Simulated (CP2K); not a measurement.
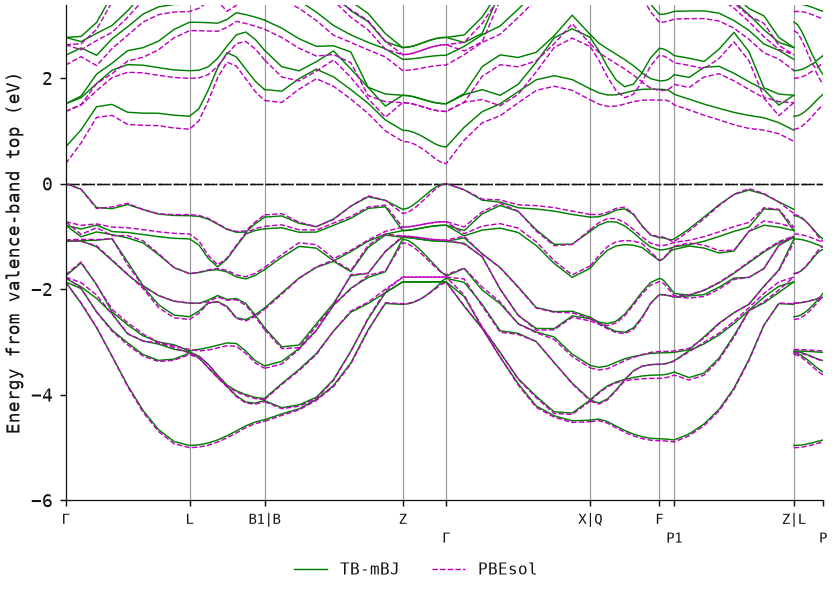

Band structures of Bi₂Te₂Se, space group R-3m (No. 166), 5 atoms in the primitive cell (a = 4.322 Å, c = 31.757 Å (hexagonal axes)), by two methods on the same cell. Each is counted from its own valence-band top.

### What changes from one method to the other?

TB-mBJ gives a gap of 0.69 eV along the path and PBEsol gives a gap of 0.38 eV along the path. Over the top 3 filled bands the two differ by 0.04 eV on average.

Settings. TB-mBJ: POTENTIAL_UZH Bi GTH-PBE-q5, Te GTH-PBE-q6, Se GTH-PBE-q6; TZVP-MOLOPT-PBE-GTH basis, no spin polarisation, no spin-orbit coupling, 7×7×7 k mesh, Fermi-Dirac smearing of 0.05 eV (CP2K 2026.2). PBEsol: POTENTIAL_UZH Bi GTH-PBE-q5, Te GTH-PBE-q6, Se GTH-PBE-q6; TZVP-MOLOPT-PBE-GTH basis, no spin polarisation, no spin-orbit coupling, 7×7×7 k mesh, Fermi-Dirac smearing of 0.026 eV (CP2K 2026.2).

In reduced coordinates of the cell that was run, L is (0.5, 0, 0), B1 is (0.5, 0.176, −0.176), B is (0.824, 0.5, 0.176), Z is (0.5, 0.5, 0.5), X is (0.338, 0, −0.338), Q is (0.662, 0.338, 0), F is (0.5, 0.5, 0), P1 is (0.662, 0.662, 0.176) and P is (0.824, 0.338, 0.338). The potentials were made for another functional. The basis of atomic orbitals isn't converged, which shifts gaps and empty levels. With spin-orbit coupling the bands at Γ invert, which makes this a topological insulator. The cell is a database's computed one. Spin-orbit coupling is left out, which matters for Bi, Te and Se. TB-mBJ: this is a model potential without an energy functional, so only levels have meaning.

Wall time of the runs with 5 atoms in the input: PBEsol band structure, 1.9 min on 4 MPI ranks of Arm Neoverse N1; TB-mBJ band structure, 7.7 min on 2 threads of Arm Neoverse V1. Launch command of the longer: `OMP_NUM_THREADS=2 cp2k.psmp -i bi2te2se_bands.inp -o bi2te2se_bands.out`. This isn't a like-for-like benchmark. The hosts were shared with other jobs, which can slow a run.
